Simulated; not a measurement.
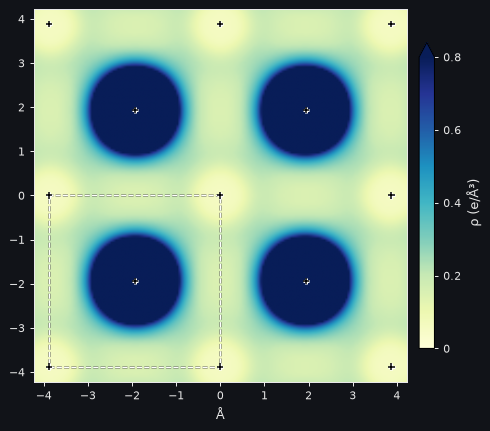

The valence charge density (pseudo) on a plane through atoms (crosses mark nuclei in the plane).

Theory: DFT PBE+D3(BJ), scalar-relativistic, plane waves, PAW.

Candidates:
A. AlPt3, a = 3.88 Å, b = 3.88 Å, c = 3.88 Å, α = 90.00°, β = 90.00°, γ = 90.00°. Space group Pm-3m; a structure from a database of computed crystals, not necessarily the ambient phase; computed without spin polarisation.
B. CoSn, a = 5.24 Å, b = 5.24 Å, c = 4.19 Å, α = 90.00°, β = 90.00°, γ = 120.00°. Space group P6/mmm; a structure from a database of computed crystals, not necessarily the ambient phase; computed without spin polarisation.
C. Te, a = 4.32 Å, b = 4.32 Å, c = 5.97 Å, α = 90.00°, β = 90.00°, γ = 120.00°. Space group P3₁21.

**Which system is this?**

Candidate A: AlPt3 on the (100) plane of the conventional cell, which holds Al and Pt. Al–Pt (2.74 Å): ρ at the midpoint is about 0.31 e/Å³.

Time and hardware: 3 timed runs behind this (PBE+D3(BJ) cell relaxation; inputs of 3 to 6 atoms) needed 21 s to 2.2 min of wall time each, on 1 to 2 threads of various AMD EPYC and Intel Xeon processors. The hosts were shared, so the times are rough. The program was a development build.
